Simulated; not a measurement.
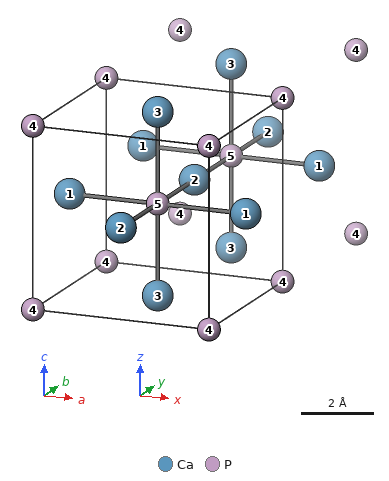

A scan of crystalline Ca3P2 (Pm-3m): the ratio of the cell's length along [111] to its lengths across, counted as 1 for the reference, is changed at fixed volume (a trigonal path), with the atoms kept at their fractional coordinates. x, y and z are the Cartesian axes of the input. The picture shows the reference cell. A ball-and-stick model of the cell of the calculation, repeated 1 × 2 × 1 with one cell outlined, seen slightly off an axis.

Level of theory: DFT LDA, scalar-relativistic, plane waves, PAW. Set-up: plane-wave cutoff 420 eV; k-point mesh 8 × 8 × 8; occupations gaussian; smearing width 0.03 eV; no spin polarisation. Energies (free energies at the smearing named) are counted from the cell as listed in its source, which wasn't relaxed.

The input:
```yaml
crystal:
  lattice:
    - [5.31, 0.0, 0.0]
    - [0.0, 5.31, 0.0]
    - [0.0, 0.0, 5.31]
  atoms:
    - { symbol: Ca, position: [0.0, 0.5, 0.5] }
    - { symbol: Ca, position: [0.5, 0.0, 0.5] }
    - { symbol: Ca, position: [0.5, 0.5, 0.0] }
    - { symbol: P, position: [0.0, 0.0, 0.0] }
    - { symbol: P, position: [0.5, 0.5, 0.5] }
basis:
  ecutwfc: 420
kpoints:
  mp_grid: { grid: [8, 8, 8] }
hamiltonian:
  xc: lda
scf:
  occupations: { method: gaussian, width: 0.03 }
output:
  forces: true
  stress: true
  eigenvalues: true
```

Q: Give the energy at each point (the relative ratio: 0.50, 0.71, 1.00, 1.41, 2.00).

A:
```csv
axial ratio over its reference value,ΔE (meV/atom)
0.50,458
0.71,247
1.00,0
1.41,190
2.00,662
```

The lowest computed point lies at the relative ratio 1.00 (0 meV/atom). The end points stand at 458 meV/atom (0.50) and 662 meV/atom (2.00). The unrelaxed reference is under a pressure of −2.9 GPa. The distortion takes the space group from Pm-3m to R-3m. At the relative ratio 2.00 the cell of the drawing goes a 5.310 → 5.960 Å, b 5.310 → 5.960 Å, c 5.310 → 5.960 Å, α 90.0° → 60.0°, β 90.0° → 60.0°, γ 90.0° → 60.0°. The band gap on the mesh, 0.20 eV in the reference, closes at 0.50, 0.71, 1.41, 2.00.

As a plot:

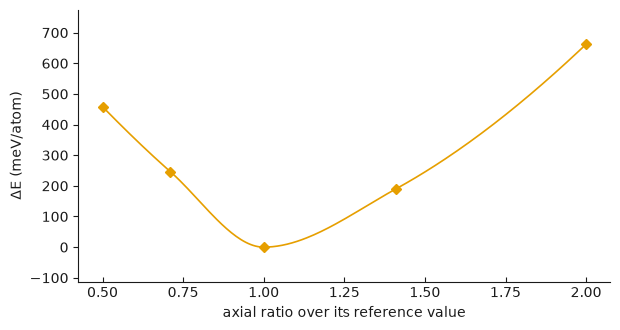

Time and hardware: 5 of the runs behind this (LDA single point; inputs of 5 atoms) took 14 to 28 s of wall time each (median 27 s), on one thread (processor not recorded). The program was a development build.
